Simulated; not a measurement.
**A series of single points on GaN**

System: GaN (P6₃mc, 4 atoms in the cell).
Method: Kohn-Sham DFT of a periodic cell, PBEsol, built-in PAW, no spin polarisation.

The 5 runs differ only in the geometry, by an even scaling of the cell at fixed fractional positions. The structure derives from an entry of the Crystallography Open Database.

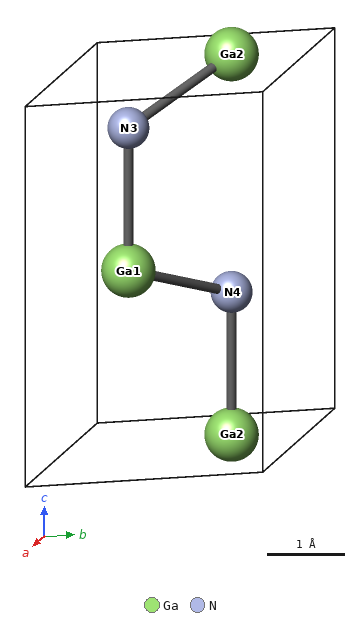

Figure 1. The structure of run 3 (ball-and-stick view of the cell of the calculation, seen slightly off an axis; atoms are numbered from 1 in the order of the input).

**Input of run 3**
```yaml
crystal:
  lattice:
    - [3.18, 0.0, 0.0]
    - [-1.59, 2.753960784, 0.0]
    - [0.0, 0.0, 5.166]
  atoms:
    - { symbol: Ga, position: [0.6666666667, 0.3333333333, 0.5] }
    - { symbol: Ga, position: [0.3333333333, 0.6666666667, 0.0] }
    - { symbol: "N", position: [0.6666666667, 0.3333333333, 0.875] }
    - { symbol: "N", position: [0.3333333333, 0.6666666667, 0.375] }
hamiltonian:
  xc: pbesol
  pseudopotentials: { kind: paw }
kpoints:
  mp_grid: { grid: [10, 10, 5] }
scf:
  occupations: { method: fermi_dirac, width: 0.05 }
output:
  forces: true
  stress: true
  eigenvalues: true
```

Command:
```bash
dft run input.yaml --threads 2 --pin off --max-ram 5120MiB --backend cpu --events-out ev --progress --plain --runs-dir out
```

Run 4 differs from it as follows:
```diff
-    - [3.18, 0.0, 0.0]
-    - [-1.59, 2.753960784, 0.0]
-    - [0.0, 0.0, 5.166]
+    - [3.2010602164, 0.0, 0.0]
+    - [-1.6005301082, 2.7721994664, 0.0]
+    - [0.0, 0.0, 5.2002129176]
```

**Results, with one run withheld**

| run | volume per atom (Å³) | free energy per atom, from the lowest run given (meV) | pressure (GPa) | gap on the mesh (eV) |
| --- | --- | --- | --- | --- |
| 1 | 10.632 | 31.78 | 14.70 | 2.32 |
| 2 | 10.858 | 14.66 | 9.65 | 2.18 |
| 3 | 11.310 | 0.00 | 1.03 | 1.91 |
| 4 | 11.537 | ? | ? | ? |
| 5 | 11.989 | 17.73 | −8.87 | 1.52 |

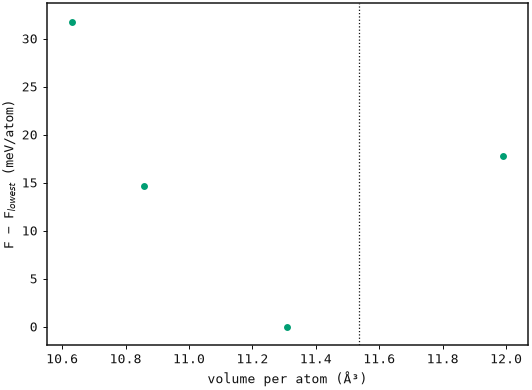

Figure 2. Free energy per atom of the runs given; the dotted line marks run 4.

What should run 4 give?

A quadratic polynomial in V^(−2/3) (the Birch–Murnaghan form), fitted to the 4 runs given, misses them by at most 0.04 meV per atom. With x = V^(−2/3) − 0.20003 Å⁻², it reads F = 1.8186 + 1785.1 x + 3.8663e+05 x² (meV per atom). At run 4 it gives 1.10 meV per atom, and the run itself gives 1.19. The slope of the fit gives a pressure −dF/dV of −2.61 GPa there, and the run prints −2.63 GPa. The fit has its minimum at 11.374 Å³ per atom, where V d²F/dV² gives 189 GPa. Cell shape and fractional positions are held, so this is the stiffness under even scaling; the relaxed bulk modulus wasn't computed. The gap on the mesh goes, without turning, from 2.32 eV in run 1 to 1.52 eV in run 5; run 4 has 1.78 eV. These are gaps of this functional on this mesh, which can miss the band edges; they aren't the measured gap.

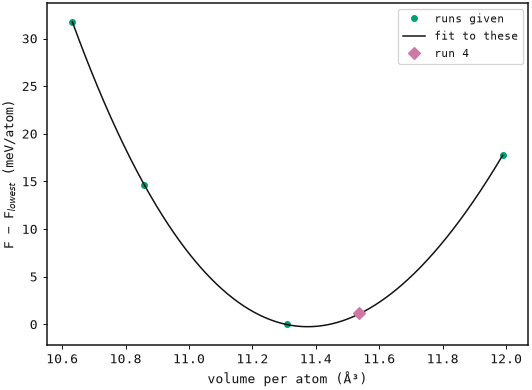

Figure 3. The fit and the withheld run.

**Output, shortened to warnings, some set-up lines, iterations and results (run 4)**
```
Basis set: ecut = 420 eV, 917 PW (Γ), exchange–correlation on 48×48×72 points (8 copies of the dense FFT grid, shifted against one another)
Symmetry: 12 space group operations
k-points: 42 of 500 (time reversal used)
Initial density: superposition of atomic densities (neutral atoms: chi_scale 0, normalization atom), corrected by the library's trained network
[...]
SCF iter   1: F=—  HF=-8245.707470 eV  |F-HF|=—  |Δ(HF+E_count)|=         —  Δρ=1.27e-2  dr2=7.28e-2  ethr=1.77e-3  ⟨swp⟩=5.1  Hψ=3683  notcnv=0
SCF iter   2: F=—  HF=-8245.687052 eV  |F-HF|=—  |Δ(HF+E_count)|=   2.04e-2  Δρ=1.85e-3  dr2=1.59e-3  ethr=2.02e-4  ⟨swp⟩=2.1  Hψ=1591  notcnv=0
SCF iter   3: F=—  HF=-8245.686882 eV  |F-HF|=—  |Δ(HF+E_count)|=   1.71e-4  Δρ=8.93e-4  dr2=2.79e-4  ethr=4.42e-6  ⟨swp⟩=2.2  Hψ=1226  notcnv=0
SCF iter   4: F=—  HF=-8245.686907 eV  |F-HF|=—  |Δ(HF+E_count)|=   2.50e-5  Δρ=1.72e-4  dr2=1.50e-5  ethr=7.74e-7  ⟨swp⟩=2.0  Hψ=1680  notcnv=0
SCF iter   5: F=—  HF=-8245.686882 eV  |F-HF|=—  |Δ(HF+E_count)|=   2.46e-5  Δρ=1.09e-4  dr2=3.55e-6  ethr=4.18e-8  ⟨swp⟩=2.0  Hψ=1673  notcnv=0
SCF iter   6: F=—  HF=-8245.686885 eV  |F-HF|=—  |Δ(HF+E_count)|=   2.35e-6  Δρ=1.81e-5  dr2=1.13e-7  ethr=9.85e-9  ⟨swp⟩=2.7  Hψ=1680  notcnv=0
SCF iter   7: F=-8245.686885 eV  HF=-8245.686885 eV  |F-HF|=5.71e-9  |Δ(HF+E_count)|=   7.28e-8  Δρ=3.19e-6  dr2=4.36e-9  ethr=2.78e-10  ⟨swp⟩=4.0  Hψ=2988  notcnv=0
SCF 1 converged in 7 iterations: F = -8245.686885 eV  dr2 = 4.36e-9
SCF converged after 7 iterations
Free energy (F): -8245.686885 eV
Harris-Foulkes:  -8245.686885 eV  (|F-HF|=5.71e-9)
Internal energy: -8245.686885 eV  (E = F + TS)
E sigma→0 (E₀):  -8245.686885 eV
Fermi energy:    10.335200 eV
--- Per-component energies (eV) ---
  E_band       = -20.110789
  E_kinetic    = 492.332974
  E_local      = -3920.008887  (includes V_loc(G=0)·N_el)
  E_nonlocal   = 950.969857
  E_hartree    = 1799.202104
  E_xc         = -254.949625
  E_vxc        = -267.170167  (∫ρ·V_xc dr)
  E_paw        = -4152.135657  (= ΣΔE_a)
  E_vpaw       = -874.639510  (= ΣTr[D̂ρ^β])
  E_aug_tail   = 0.000090  (compensation charges beyond the density's cutoff)
  E_ewald      = -3162.879893
  E_core_change = 1.782153  (= ΣΔE_core)
  E_smearing   = -0.000000  (= −TS)
  E_closure    = 0.000000  (closes the sum)
  Σ components = -8245.686885   (vs F -8245.686885, Δ=0.00e0)
--- Forces (eV/Å), atoms counted from 1 ---
  atom   1  Ga     0.00000000     0.00000000    -0.12754385
  atom   2  Ga    -0.00000000    -0.00000000    -0.12754385
  atom   3  N      0.00000000     0.00000000     0.12754172
  atom   4  N     -0.00000000    -0.00000000     0.12754172
  max |Σ_I F_I| component: 4.27e-6 eV/Å
--- Stress (GPa, compression-positive) ---
       -3.274018      -0.000000       0.000000
        0.000000      -3.274018       0.000000
        0.000000      -0.000000      -1.342849
  P = ⅓ Tr σ = -2.6303 GPa (-26.303 kbar)
```

Cost: 5 timed runs behind this (PBEsol single point; inputs of 4 atoms) took 4.4 to 5.8 s of wall time each (median 5.1 s), on 2 threads of Intel Xeon at 2.5 GHz (Skylake/Cascade Lake). The hosts were shared, so the times are rough. The program was a development build.
